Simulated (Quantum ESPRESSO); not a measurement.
# Nb3Si (Pm-3m) in Quantum ESPRESSO: convergence with smearing width

Aim: find how far smearing width must go before the results for Nb3Si settle, at PBE. This setting moves, with any that are tied to it; all else stays.

Everything below comes from runs of Quantum ESPRESSO 7.5. Logs are shortened: lines on timing, memory, paths and dates and some standing lists are left out, and cuts for length are marked.

**1. The structure**

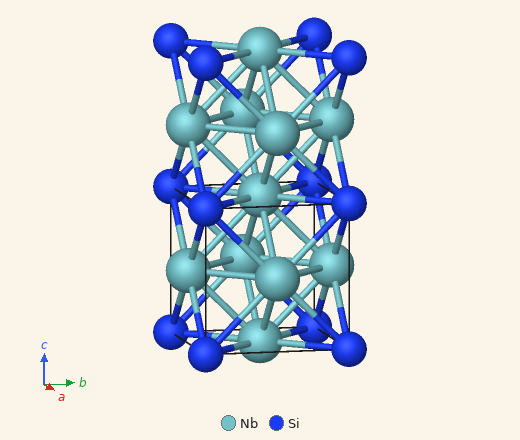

The structure, seen slightly off an axis (niobium teal, silicon blue).

**2. With smearing width 0.5 eV**

pw.in

```
&CONTROL
  calculation = 'scf'
  prefix = 'pwscf'
  outdir = './tmp'
  pseudo_dir = './pseudo'
  tprnfor = .true.
  tstress = .true.
  disk_io = 'nowf'
/
&SYSTEM
  ibrav = 0
  nat = 4
  ntyp = 2
  ecutwfc = 82
  nbnd = 30
  occupations = 'smearing'
  smearing = 'gaussian'
  degauss = 0.03674932
/
&ELECTRONS
  conv_thr = 8d-10
  electron_maxstep = 120
  mixing_beta = 0.5
/
ATOMIC_SPECIES
Nb    92.9064 Nb.upf
Si    28.0850 Si.upf
CELL_PARAMETERS angstrom
   4.2200000000    0.0000000000    0.0000000000
   0.0000000000    4.2200000000    0.0000000000
   0.0000000000    0.0000000000    4.2200000000
ATOMIC_POSITIONS crystal
Nb     0.5000000000    0.5000000000    0.0000000000
Nb     0.5000000000    0.0000000000    0.5000000000
Nb     0.0000000000    0.5000000000    0.5000000000
Si     0.0000000000    0.0000000000    0.0000000000
K_POINTS automatic
6 6 6 0 0 0
```

Potentials or basis: unnamed-code NC SR PBE.

Launch:

```console
OMP_NUM_THREADS=1 pw.x -in pw.in > pw.out
```

pw.out:

```text
[... set-up lines left out ...]
     Self-consistent Calculation

     iteration #  1     ecut=    82.00 Ry     beta= 0.50
     Davidson diagonalization with overlap
     ethr =  1.00E-02,  avg # of iterations =  3.0

     Threshold (ethr) on eigenvalues was too large:
     Diagonalizing with lowered threshold

     Davidson diagonalization with overlap
     ethr =  8.51E-04,  avg # of iterations =  2.2

     total energy              =    -406.69682151 Ry
     estimated scf accuracy    <       0.40338930 Ry
[... 57 lines left out ...]
     iteration # 10     ecut=    82.00 Ry     beta= 0.50
     Davidson diagonalization with overlap
     ethr =  2.95E-12,  avg # of iterations =  2.5

     End of self-consistent calculation

          k = 0.0000 0.0000 0.0000 (  6403 PWs)   bands (ev):

   -39.8892 -39.6987 -39.6987 -16.2456 -16.2456 -16.2456 -15.8034 -15.8034
   -15.8034 -15.4468 -15.4468 -15.4468   5.7837  10.5584  12.1183  12.1183
    12.4533  12.4533  12.4533  14.4991  14.4991  14.4991  16.2939  16.2939
    16.2939  18.3028  18.3028  18.3116  19.4108  20.0822
[... 52 lines left out ...]
   -39.7937 -39.7619 -39.7299 -16.1913 -16.1114 -15.9672 -15.8942 -15.8773
   -15.8674 -15.6690 -15.5855 -15.4445   7.3816  10.5797  11.2325  11.8404
    12.9411  13.6057  13.8093  13.8702  14.9253  14.9598  15.5981  15.7999
    16.6857  16.7823  17.2386  17.3141  17.8818  19.0918

          k = 0.0000-0.5000-0.5000 (  6304 PWs)   bands (ev):

   -39.7618 -39.7617 -39.7617 -16.2357 -16.1146 -15.8938 -15.8938 -15.8768
   -15.8768 -15.7623 -15.5416 -15.4215   7.5162  10.9300  10.9300  11.7216
    13.4461  13.7073  13.7073  13.8446  14.9533  14.9533  15.8252  16.1676
    16.1676  16.1839  16.6267  17.3169  17.4847  19.9927
[... 31 lines left out ...]
   -39.7893 -39.7617 -39.7340 -16.2270 -16.1905 -16.0575 -16.0025 -15.8103
   -15.7144 -15.5850 -15.5717 -15.4476   7.3105  10.7656  11.1618  12.2387
    12.8485  13.4186  13.6872  14.0969  14.5590  14.6877  16.0404  16.1283
    16.5586  16.7583  17.0502  17.4086  18.4588  18.8140

          k = 0.1667-0.5000-0.5000 (  6344 PWs)   bands (ev):

   -39.7616 -39.7615 -39.7615 -16.2346 -16.2339 -16.0583 -16.0583 -15.7126
   -15.7126 -15.6391 -15.5414 -15.4212   7.3621  11.1320  11.1320  12.0155
    12.7740  13.5018  13.5018  14.5115  14.8301  14.8301  15.6226  16.1992
    16.4730  16.4730  16.7329  17.3665  18.0641  19.0075
[... 10 lines left out ...]
   -39.7773 -39.7613 -39.7454 -16.3425 -16.1955 -16.1765 -16.1323 -15.6590
   -15.5961 -15.5775 -15.4734 -15.4509   7.1660  11.2237  11.3608  12.6326
    12.6904  12.9772  13.2188  14.6452  14.6569  14.9444  15.3798  16.3251
    16.5465  16.9820  17.0517  17.2671  18.3093  18.8523

          k = 0.3333-0.5000-0.5000 (  6340 PWs)   bands (ev):

   -39.7612 -39.7611 -39.7611 -16.3838 -16.2323 -16.1849 -16.1849 -15.5867
   -15.5867 -15.5409 -15.4818 -15.4205   7.0939  11.6174  11.6174  12.1577
    12.6067  13.1129  13.1129  14.8053  14.8053  15.0376  15.3986  16.4378
    16.4378  16.6760  16.9512  17.1497  17.9947  19.0565

          k =-0.5000-0.5000-0.5000 (  6272 PWs)   bands (ev):

   -39.7610 -39.7610 -39.7610 -16.4417 -16.2312 -16.2312 -16.2312 -15.5406
   -15.5406 -15.5406 -15.4201 -15.4201   6.9746  11.9335  11.9335  11.9335
    12.9197  12.9197  12.9197  14.8275  14.8275  14.8275  16.1554  16.1554
    16.1554  16.4916  17.0497  17.0497  17.5756  19.4923

     the Fermi energy is    14.9859 ev

!    total energy              =    -406.77778588 Ry
     estimated scf accuracy    <          1.7E-10 Ry
     smearing contrib. (-TS)   =      -0.03336689 Ry
     internal energy E=F+TS    =    -406.74441898 Ry

     The total energy is F=E-TS. E is the sum of the following terms:
     one-electron contribution =     -78.35420939 Ry
     hartree contribution      =      58.78159083 Ry
     xc contribution           =    -104.23377045 Ry
     ewald contribution        =    -282.93802996 Ry

     convergence has been achieved in  10 iterations

     Forces acting on atoms (cartesian axes, Ry/au):

     atom    1 type  1   force =     0.00000000    0.00000000    0.00000000
     atom    2 type  1   force =     0.00000000    0.00000000    0.00000000
     atom    3 type  1   force =     0.00000000    0.00000000    0.00000000
     atom    4 type  2   force =     0.00000000    0.00000000    0.00000000

     Total force =     0.000000     Total SCF correction =     0.000000

     Computing stress (Cartesian axis) and pressure

          total   stress  (Ry/bohr**3)                   (kbar)     P=     -150.82
  -0.00102523   0.00000000   0.00000000         -150.82        0.00        0.00
   0.00000000  -0.00102523   0.00000000            0.00     -150.82        0.00
   0.00000000   0.00000000  -0.00102523            0.00        0.00     -150.82

=------------------------------------------------------------------------------=
   JOB DONE.
=------------------------------------------------------------------------------=
```

Wall time 67 s (1 thread of Arm Neoverse V1, shared host); peak memory 0.17 GiB.

Results:

```
Free energy            : -5534.4937 eV
Pressure               : -15.1 GPa
Band gap on the k mesh : none (metal or under the smearing width)
```

**3. With smearing width 0.3 eV**

Edit pw.in of step 2 so:

```diff
@@ -17,3 +17,3 @@
   smearing = 'gaussian'
-  degauss = 0.03674932
+  degauss = 0.02204959
 /
```

Potentials or basis: unnamed-code NC SR PBE.

Launch:

```console
OMP_NUM_THREADS=1 pw.x -in pw.in > pw.out
```

It took 65 s on 1 thread of Arm Neoverse V1, shared host; peak memory 0.17 GiB.

Results:

```
Free energy            : -5534.3376 eV
Pressure               : -15.3 GPa
Band gap on the k mesh : none (metal or under the smearing width)
```

**4. With smearing width 0.2 eV**

Edit pw.in of step 3 so:

```diff
@@ -17,3 +17,3 @@
   smearing = 'gaussian'
-  degauss = 0.02204959
+  degauss = 0.01469973
 /
```

Launch:

```console
OMP_NUM_THREADS=1 pw.x -in pw.in > pw.out
```

It took 65 s on 1 thread of Arm Neoverse V1, shared host; peak memory 0.17 GiB.

Results:

```
Free energy            : -5534.2788 eV
Pressure               : -15.4 GPa
Band gap on the k mesh : none (metal or under the smearing width)
```

**5. With smearing width 0.136 eV**

Edit pw.in of step 4 so:

```diff
@@ -17,3 +17,3 @@
   smearing = 'gaussian'
-  degauss = 0.01469973
+  degauss = 0.00999582
 /
```

Launch:

```console
OMP_NUM_THREADS=1 pw.x -in pw.in > pw.out
```

Wall time 65 s (1 thread of Arm Neoverse V1, shared host); peak memory 0.17 GiB.

Results:

| Property | Result |
| --- | --- |
| Free energy | -5534.2501 eV |
| Pressure | -15.4 GPa |
| Band gap on the k mesh | none (metal or under the smearing width) |

**6. With smearing width 0.1 eV**

Edit pw.in of step 5 so:

```diff
@@ -17,3 +17,3 @@
   smearing = 'gaussian'
-  degauss = 0.00999582
+  degauss = 0.00734986
 /
```

Potentials or basis: unnamed-code NC SR PBE.

Launch:

```console
OMP_NUM_THREADS=1 pw.x -in pw.in > pw.out
```

Run time: 69 s. Hardware: 1 thread of Arm Neoverse V1, shared host; peak memory 0.17 GiB.

The run converged. Its results:

```yaml
Free_energy: -5534.2381 eV
Pressure: -15.5 GPa
Band_gap_on_the_k_mesh: none (metal or under the smearing width)
```

**7. With smearing width 0.05 eV**

Edit pw.in of step 6 so:

```diff
@@ -17,3 +17,3 @@
   smearing = 'gaussian'
-  degauss = 0.00734986
+  degauss = 0.00367493
 /
```

Launch:

```console
OMP_NUM_THREADS=1 pw.x -in pw.in > pw.out
```

Run time: 57 s. Hardware: 1 thread of Arm Neoverse V1, shared host; peak memory 0.17 GiB.

Results (log left out):

* Free energy: -5534.2274 eV
* Pressure: -15.5 GPa
* Band gap on the k mesh: none (metal or under the smearing width)

**8. With smearing width 0.025 eV**

Edit pw.in of step 7 so:

```diff
@@ -17,3 +17,3 @@
   smearing = 'gaussian'
-  degauss = 0.00367493
+  degauss = 0.00183747
 /
```

Launch:

```console
OMP_NUM_THREADS=1 pw.x -in pw.in > pw.out
```

Run time: 68 s. Hardware: 1 thread of Arm Neoverse V1, shared host; peak memory 0.17 GiB.

The run converged. Its results:

```yaml
Free_energy: -5534.2250 eV
Pressure: -15.5 GPa
Band_gap_on_the_k_mesh: none (metal or under the smearing width)
```

**9. With smearing width 0.01 eV**

Edit pw.in of step 8 so:

```diff
@@ -17,3 +17,3 @@
   smearing = 'gaussian'
-  degauss = 0.00183747
+  degauss = 0.00073499
 /
```

Potentials or basis: unnamed-code NC SR PBE.

Launch:

```console
OMP_NUM_THREADS=1 pw.x -in pw.in > pw.out
```

Wall time 64 s (1 thread of Arm Neoverse V1, shared host); peak memory 0.17 GiB.

Results (log left out):

- Free energy: -5534.2243 eV
- Pressure: -15.5 GPa
- Band gap on the k mesh: none (metal or under the smearing width)

**10. Result**

```
smearing width  energy less the tightest run, at zero smearing (meV/atom)  pressure (GPa)  SCF cycles  CPU time (s)  peak memory (GiB)
        0.5 eV                                                     -10.64          -15.08          10            67               0.17
        0.3 eV                                                      -3.74          -15.28          10            65               0.17
        0.2 eV                                                      -0.89          -15.36          10            65               0.17
      0.136 eV                                                      -0.06          -15.41          10            65               0.17
        0.1 eV                                                       0.09          -15.45          11            69               0.17
       0.05 eV                                                       0.06          -15.51           9            57               0.17
      0.025 eV                                                      -0.01          -15.54          11            68               0.17
       0.01 eV                                                       0.00          -15.54          10            64               0.17
```

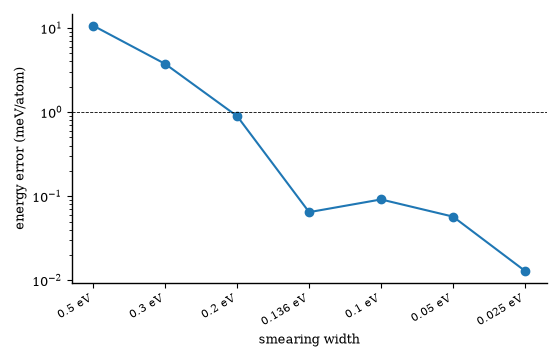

Size of the energy error against the tightest run, which is left out; errors under 0.01 meV/atom are drawn at 0.01, and the dashed line marks 1 meV/atom.

Against the tightest run, the energy stays within 1 meV/atom from 0.2 eV on; the pressure stays within 0.1 GPa from 0.1 eV on. Narrower smearing needs a denser k mesh, so at a fixed mesh the narrowest width isn't the most accurate. The tightest run that finished is the yardstick and may itself not be fully converged.

Caveats: so large a pressure means that the cell lies far from this level's equilibrium, or that cutoff or potentials fall short.
